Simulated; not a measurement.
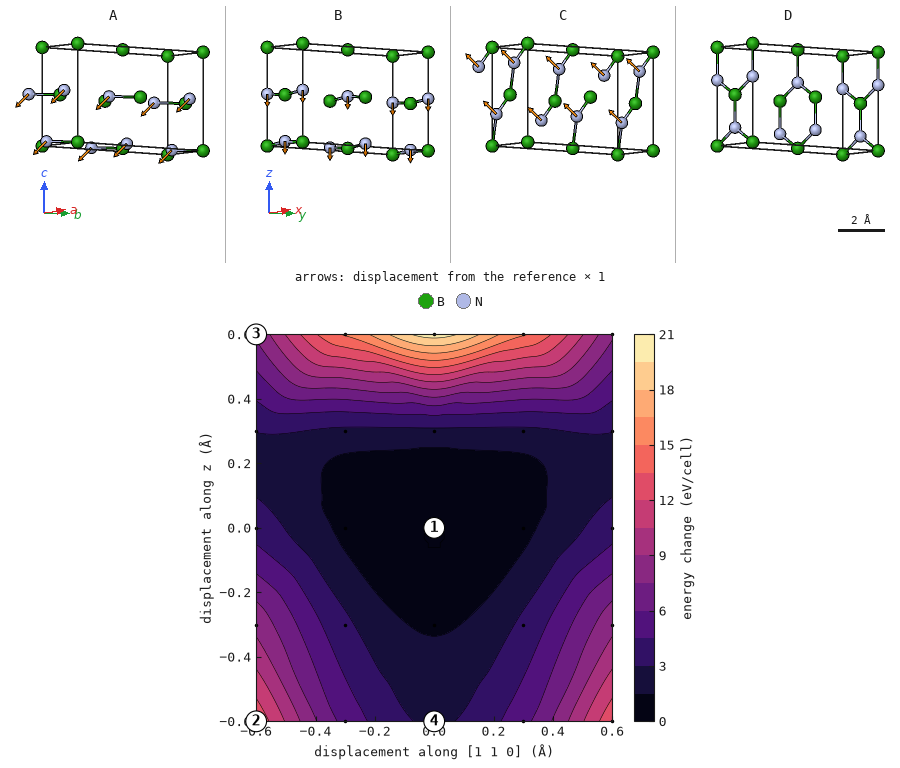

Crystalline BN (Fmm2): the N atom (one in each cell of 2 atoms) is moved over the plane of the Cartesian directions [1 1 0] and z, all else fixed. The map is interpolated between the computed points (dots). The frames are shuffled; each belongs to one numbered point. Style: ball-and-stick. Shown: the conventional cell (4 times the calculation's cell), nearly along the normal of the scanned plane. Orange arrows: displacements from the reference. Lengths and directions refer to the drawn axes.

The calculation used DFT r2SCAN, scalar-relativistic, plane waves, PAW. Set-up: plane-wave cutoff 500 eV; k-point mesh 12 × 12 × 12; occupations gaussian; smearing width 0.05 eV; no spin polarisation. Energies (free energies at the smearing named) are counted from the cell as listed in its source, which wasn't relaxed.

### Which frame belongs to which numbered point?

Point 1 is frame D, at (0.00, 0.00) and 0.00 eV/cell; 2 is frame A, at (−0.60, −0.60) and 13.16 eV/cell; 3 is frame C, at (−0.60, 0.60) and 7.79 eV/cell; 4 is frame B, at (0.00, −0.60) and 2.81 eV/cell. In pairs of (displacement along [1 1 0] (Å); displacement along z (Å)): the lowest computed point lies at (0.00, 0.00) (0.00 eV/cell), the highest at (0.00, 0.60) (20.17 eV/cell). The band gap on the mesh, 4.33 eV in the reference, closes at 1 of the 15 computed points.

Limits of the set-up: layers or molecules are held without a dispersion correction, so any spacing between them is unreliable.

Time and hardware: 15 of the runs behind this (r2SCAN single point; inputs of 2 atoms) needed 5.8 to 18 s of wall time each (median 16 s), on one thread of Intel Xeon 6975P-C (Granite Rapids). Launch command: `dft run input.yaml --threads 1 --pin off --max-ram 2560MiB --backend cpu --events-out ev --progress --plain --runs-dir out`. The hosts were shared, so the times are rough. The program was a development build.
